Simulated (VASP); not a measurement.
HfSb₂: space group P4/nmm (No. 129), a = 4.103 Å, b = 4.103 Å, c = 8.453 Å, α = 90.00°, β = 90.00°, γ = 90.00°. Origin: the end point of a relaxation with VASP Kohn-Sham DFT of a periodic cell, SCAN, VASP PAW PBE potentials, recommended (VASP 6.6.1). Forms under 0.4 % of the area are left out.

Which faces does the BFDH rule predict for this crystal?

Answer. The forms computed, by share of the surface:

```tsv
form	faces	d (Å)	share of area (%)
{001}	2	8.453	47.3
{101}	8	3.691	45.0
{110}	4	2.902	7.7
```

The crystal is plate-like. Widths along a, b and c stand as 1.00 : 1.00 : 0.39.

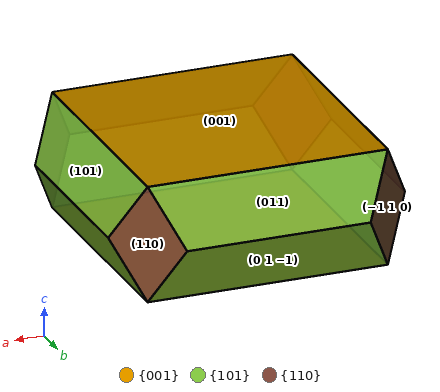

The computed shape, faces indexed. The rule is geometric and ignores bonding and growth conditions.

Timing: the SCAN cell relaxation behind this (6 atoms in its input) took 21 min on one MPI rank of Intel Xeon 6975P-C (Granite Rapids). The command was `mpirun -np 1 vasp_std > vasp.out`. The host was shared with other jobs.
